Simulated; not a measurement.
Band-structure calculation of ZnIn$_{2}$S$_{4}$ (part 1 of 2)

The run: band-structure calculation of ZnIn$_{2}$S$_{4}$ (7 atoms in the cell). Method and program: DFT, PBE, plane waves, PAW, no spin polarisation.

The structure derives from a Materials Project entry. The geometry comes from this level: r2scan-rvv10. Figures and captions count atoms from 1; the log counts them from 0 in places.

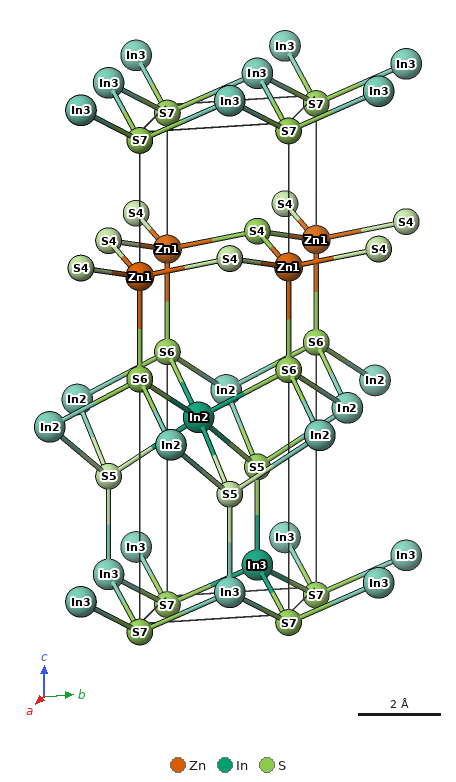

**Figure 1.** The structure (ball-and-stick view of the cell of the calculation, seen slightly off an axis; neighbours outside the cell are drawn fainter; atoms are numbered from 1 in the order of the input). An atom can appear more than once, as a periodic image.

### The input
```yaml
crystal:
  lattice:
    - [3.8744562846, 0.0, 0.0]
    - [-1.9372281423, 3.3553775683, 0.0]
    - [0.0, 0.0, 12.2181311009]
  atoms:
    - { symbol: Zn, position: [0.0, 0.0, 0.7062221943] }
    - { symbol: In, position: [0.6666666667, 0.3333333333, 0.3946250219] }
    - { symbol: In, position: [0.3333333333, 0.6666666667, 0.0694831836] }
    - { symbol: S, position: [0.3333333333, 0.6666666667, 0.7483793568] }
    - { symbol: S, position: [0.3333333333, 0.6666666667, 0.2690806351] }
    - { symbol: S, position: [0.0, 0.0, 0.4972021112] }
    - { symbol: S, position: [0.0, 0.0, 0.9830074972] }
kpoints:
  mp_grid: { grid: [12, 12, 2] }
  band_path:
    path:
      - [[0.0, 0.0, 0.0], [0.5, -3.326380174016e-17, 5.851504003034e-19], [0.3333333333333, 0.3333333333333, 3.901002668689e-19], [0.0, 0.0, 0.0], [6.116280477253e-38, 3.516373065316e-37, 0.5], [0.5, -3.327856353384e-17, 0.5], [0.3333333333333, 0.3333333333333, 0.5], [6.116280477253e-38, 3.516373065316e-37, 0.5]]
      - [[0.5, -3.327856353384e-17, 0.5], [0.5, -3.326380174016e-17, 5.851504003034e-19]]
      - [[0.3333333333333, 0.3333333333333, 0.5], [0.3333333333333, 0.3333333333333, 3.901002668689e-19]]
    npoints: 10
hamiltonian:
  xc: pbe
scf:
  occupations: { method: fermi_dirac, width: 0.02 }
  n_extra_bands: 5
output:
  forces: true
  stress: true
  eigenvalues: true
  write_density: true
  write_potential: true
  elf: true
  volumetric_format: npy
```

Run as:
```bash
dft run input.yaml --threads 4 --pin off --max-ram 5529MiB --backend cpu --events-out ev --progress --plain --runs-dir out
```

### Log
```
scf.n_extra_bands = 5 over 31 filled bands (N_el = 62.0): the run solves 36 bands
Engine: dft, aarch64-unknown-linux-gnu
Pseudopotentials: kind: paw
Pseudopotential: Zn, paw, valence charge 12, recommended cutoff 420 eV (normal), Zn.paw
Pseudopotential: In, paw, valence charge 13, recommended cutoff 420 eV (normal), In.paw
Pseudopotential: S, paw, valence charge 6, recommended cutoff 420 eV (normal), S.paw
Functional definition: PBE
  parameter kappa = 0.804
  parameter beta = 0.06672455060314922
  exchange = pbe_x(kappa = kappa, mu = beta*pi^2/3)
  correlation = pbe_c(beta = beta)
Crystal: 7 atoms, lattice volume = 158.839 Å³
Basis set: ecut = 420 eV, 3149 PW (Γ), exchange–correlation on 54×54×180 points (8 copies of the dense FFT grid, shifted against one another)
Bands: 36, of which v1, the nominal top of the filled ones, is band 31 counted from 1 (30 counted from 0)
Symmetry: 6 space group operations
Space group: P3m1 (ITA 156), of the structure as read, at distance tolerance 5.4e-5 Å
k-points: 38 of 288 (time reversal used)
Non-local potential: Zn, projectors of the file, l = 0: 2, l = 1: 2, l = 2: 3, l = 3: 1
Non-local potential: In, projectors of the file, l = 0: 2, l = 1: 2, l = 2: 2, l = 3: 2
Non-local potential: S, projectors of the file, l = 0: 2, l = 1: 2, l = 2: 2
PAW form: soft (Blöchl's): semilocal exchange-correlation on the pseudo side does not see the compensation charge
PAW one-centre angular grid: Zn, 590 points (default); XC on 64 Gauss nodes
PAW one-centre angular grid: In, 590 points (default); XC on 64 Gauss nodes
PAW one-centre angular grid: S, 110 points (default); XC on 64 Gauss nodes
Initial density: superposition of atomic densities (neutral atoms: chi_scale 0, normalization atom), corrected by the library's trained network
Initial wavefunctions: pseudopotential atomic-orbital guess
Functional: x = pbe(κ = 0.804, μ = 0.2195149727645171), c = pbe(β = 0.06672455060314922)
SCF iter   1: F=—  HF=-18126.954631 eV  |F-HF|=—  |Δ(HF+E_count)|=         —  Δρ=1.58e-3  dr2=2.72e-2  ethr=1.77e-3  ⟨swp⟩=7.8  Hψ=5961  notcnv=0
preconditioner: auto → Resta (q_TF=auto, 2.332 Å⁻¹)  ε∞=4.9  [insulator: Δε(μ)=0.490 eV  Ē_g=11.764 eV  σ=0.020 eV  W_gap=1.00  n_scr=38 (ndim 8)  ℏωp=23.2 eV  f_vac=0.028  D(μ)=0.00/eV (n_scr^D=0)  ε∞_Penn≈4.9]
SCF iter   2: F=—  HF=-18126.951189 eV  |F-HF|=—  |Δ(HF+E_count)|=   3.44e-3  Δρ=8.12e-4  dr2=4.50e-3  ethr=4.38e-5  ⟨swp⟩=2.8  Hψ=2291  notcnv=0  defer=37
SCF iter   3: F=—  HF=-18126.950315 eV  |F-HF|=—  |Δ(HF+E_count)|=   8.74e-4  Δρ=3.88e-4  dr2=7.08e-4  ethr=7.26e-6  ⟨swp⟩=2.2  Hψ=2080  notcnv=0  defer=37
SCF iter   4: F=—  HF=-18126.950211 eV  |F-HF|=—  |Δ(HF+E_count)|=   1.04e-4  Δρ=3.85e-4  dr2=1.68e-4  ethr=1.14e-6  ⟨swp⟩=2.0  Hψ=2001  notcnv=0  defer=37
SCF iter   5: F=—  HF=-18126.950143 eV  |F-HF|=—  |Δ(HF+E_count)|=   6.82e-5  Δρ=9.49e-5  dr2=1.89e-5  ethr=2.71e-7  ⟨swp⟩=2.0  Hψ=1953  notcnv=0  defer=37
SCF iter   6: F=—  HF=-18126.949987 eV  |F-HF|=—  |Δ(HF+E_count)|=   1.56e-4  Δρ=2.77e-5  dr2=1.77e-6  ethr=3.05e-8  ⟨swp⟩=2.0  Hψ=2045  notcnv=0  defer=37
SCF iter   7: F=—  HF=-18126.949988 eV  |F-HF|=—  |Δ(HF+E_count)|=   1.31e-6  Δρ=1.01e-5  dr2=1.67e-7  ethr=2.85e-9  ⟨swp⟩=2.0  Hψ=2021  notcnv=0  defer=37
SCF iter   8: F=-18126.949988 eV  HF=-18126.949988 eV  |F-HF|=8.74e-9  |Δ(HF+E_count)|=   2.61e-7  Δρ=2.44e-6  dr2=1.31e-8  ethr=1.61e-10  ⟨swp⟩=14.2  Hψ=10322  notcnv=0
SCF 1 converged in 8 iterations: F = -18126.949988 eV  dr2 = 1.31e-8
  greatest PAW one-centre occupation: 0.985 electrons in one spin orbital (limit 2), on the In atom at site 1 (counted from 0), in its partial waves of l = 2
```

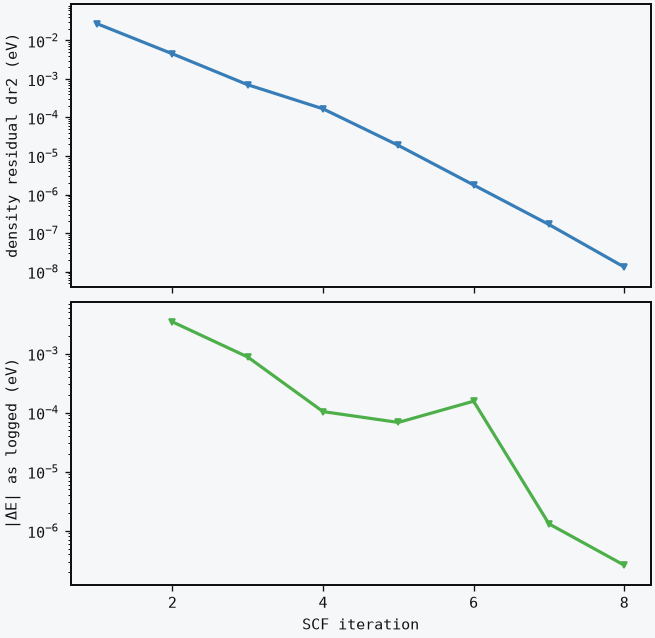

**Figure 2.** Convergence of the self-consistent field: density residual dr2 and size of the energy change against the SCF iteration. The residual falls at every step.

```
NSCF: frozen V_eff on 93 k-points
SCF converged after 8 iterations
Free energy (F): -18126.949988 eV
Harris-Foulkes:  -18126.949988 eV  (|F-HF|=8.74e-9)
Internal energy: -18126.949984 eV  (E = F + TS)
E sigma→0 (E₀):  -18126.949986 eV
Entropy (-TS):   -0.000005 eV (-0.001 meV/atom)
Fermi energy:    6.934054 eV
--- Per-component energies (eV) ---
  E_band       = -115.173607
  E_kinetic    = 1045.810861
  E_local      = -5189.567335  (includes V_loc(G=0)·N_el)
  E_nonlocal   = 1466.174051
  E_hartree    = 2096.229728
  E_xc         = -954.637212
  E_vxc        = -598.537543  (∫ρ·V_xc dr)
  E_paw        = -12544.384518  (= ΣΔE_a)
  E_vpaw       = -1031.513927  (= ΣTr[D̂ρ^β])
  E_aug_tail   = -0.000303  (compensation charges beyond the density's cutoff)
  E_ewald      = -4046.575256
  E_smearing   = -0.000005  (= −TS)
  E_closure    = 0.000000  (closes the sum)
  Σ components = -18126.949988   (vs F -18126.949988, Δ=0.00e0)
--- Forces (eV/Å), atoms counted from 1 ---
  atom   1  Zn    -0.00000000    -0.00000000    -0.04518078
  atom   2  In    -0.00000000    -0.00000000    -0.08036312
  atom   3  In     0.00000000     0.00000000     0.08776543
  atom   4  S      0.00000000     0.00000000     0.08836074
  atom   5  S     -0.00000000    -0.00000000     0.05447206
  atom   6  S      0.00000000     0.00000000     0.10743397
  atom   7  S     -0.00000000    -0.00000000    -0.21246011
  max |Σ_I F_I| component: 2.82e-5 eV/Å
--- Stress (GPa, compression-positive) ---
        2.976665       0.000000      -0.000000
        0.000000       2.976665       0.000000
       -0.000000       0.000000       2.692417
  P = ⅓ Tr σ = 2.8819 GPa (28.819 kbar)
--- Band table (eV; the first three rows and the last of 38) ---
  k-point 0: bands = ["-8.7918", "-8.5762", "-8.5762", "-8.3922", "-8.3922", "-7.9672", "-7.9672", "-7.9572", "-7.8165", "-7.8165", "-7.5228", "-6.8561", "-5.9006", "-5.1705", "0.2458", "0.6840", "0.6840", "0.9524", "1.1583", "1.1583", "2.7386", "3.7044", "4.2869", "4.2869", "5.0112", "5.0112", "5.3007", "5.3007", "6.2120", "6.7820", "6.7820", "7.0575", "8.5918", "9.5330", "10.1576", "11.2304"]
  k-point 1: bands = ["-8.7918", "-8.5762", "-8.5762", "-8.3922", "-8.3922", "-7.9672", "-7.9672", "-7.9568", "-7.8166", "-7.8166", "-7.5165", "-6.8802", "-5.8500", "-5.2079", "0.2072", "0.6840", "0.6840", "1.1583", "1.1583", "1.1942", "2.1882", "4.2857", "4.2857", "4.4489", "5.0186", "5.0186", "5.2937", "5.2937", "5.4257", "6.7828", "6.7828", "7.7103", "8.3845", "9.5896", "9.9494", "11.2471"]
  k-point 2: bands = ["-8.8013", "-8.5954", "-8.5695", "-8.3986", "-8.3918", "-8.0103", "-7.9614", "-7.9327", "-7.8232", "-7.8158", "-7.4352", "-6.8029", "-5.8349", "-5.1315", "0.2747", "0.6844", "0.6995", "0.9600", "1.1501", "1.1579", "2.6655", "3.6753", "3.9721", "4.1973", "4.6165", "4.8449", "5.1116", "5.3600", "6.2334", "6.3419", "6.6818", "7.4692", "8.8118", "9.8618", "10.4145", "10.8727"]
  k-point 37: bands = ["-9.0232", "-8.6320", "-8.5182", "-8.4049", "-8.4028", "-8.2641", "-8.0944", "-7.8227", "-7.8176", "-7.7965", "-5.6981", "-5.5042", "-5.1588", "-4.4996", "-0.1239", "0.3432", "0.9124", "0.9465", "1.0293", "1.1356", "1.5186", "1.7790", "2.0223", "2.1078", "2.7492", "3.2200", "4.0650", "4.1662", "4.1755", "4.9628", "6.1735", "8.7168", "9.1742", "10.2665", "11.2046", "11.9806"]
```

### File rho_z.tsv
```
# z_ang	rho[e/angstrom^3]
# format = dft-planar-average/11
# lattice	3.874456285	0.000000000	0.000000000
# lattice	-1.937228142	3.355377568	0.000000000
# lattice	0.000000000	0.000000000	12.218131101
# sites	7
# site	30	-0.000000000	-0.000000000	8.628715356
# site	49	1.937228142	1.118459189	4.821580253
# site	49	0.000000000	2.236918379	0.848954647
# site	16	0.000000000	2.236918379	9.143797095
# site	16	0.000000000	2.236918379	3.287662476
# site	16	-0.000000000	-0.000000000	6.074880578
# site	16	-0.000000000	-0.000000000	12.010514474
0.000000	4.104031e-1
0.135757	4.747095e-1
0.271514	5.648948e-1
0.407271	6.839879e-1
0.543028	8.194599e-1
0.678785	9.350363e-1
0.814542	9.804734e-1
0.950299	9.234137e-1
1.086056	7.753809e-1
1.221813	5.833960e-1
1.357570	3.993390e-1
1.493327	2.575239e-1
1.629084	1.682159e-1
1.764841	1.220466e-1
1.900598	1.029904e-1
2.036355	9.994043e-2
2.172112	1.085370e-1
2.307869	1.274454e-1
2.443626	1.562124e-1
2.579383	1.926604e-1
2.715140	2.310478e-1
2.850897	2.636864e-1
2.986654	2.858540e-1
3.122411	2.997560e-1
3.258168	3.114850e-1
3.393925	3.239675e-1
3.529682	3.331411e-1
3.665439	3.326725e-1
3.801196	3.219681e-1
3.936953	3.117335e-1
4.072710	3.239885e-1
4.208467	3.829249e-1
4.344224	4.992289e-1
4.479981	6.584778e-1
4.615738	8.201169e-1
4.751495	9.288233e-1
4.887252	9.424017e-1
5.023009	8.603820e-1
5.158766	7.244304e-1
5.294523	5.881638e-1
5.430280	4.868751e-1
5.566038	4.268478e-1
5.701795	3.928266e-1
5.837552	3.664244e-1
5.973309	3.408853e-1
6.109066	3.195481e-1
6.244823	3.036458e-1
6.380580	2.872347e-1
6.516337	2.618421e-1
6.652094	2.246310e-1
6.787851	1.808561e-1
```

The PBE band structure behind this (7 atoms in its input) took 13 s of wall time on 4 threads of Arm Neoverse V2, with a peak memory of 0.68 GiB. The host was shared, and the program was a development build.
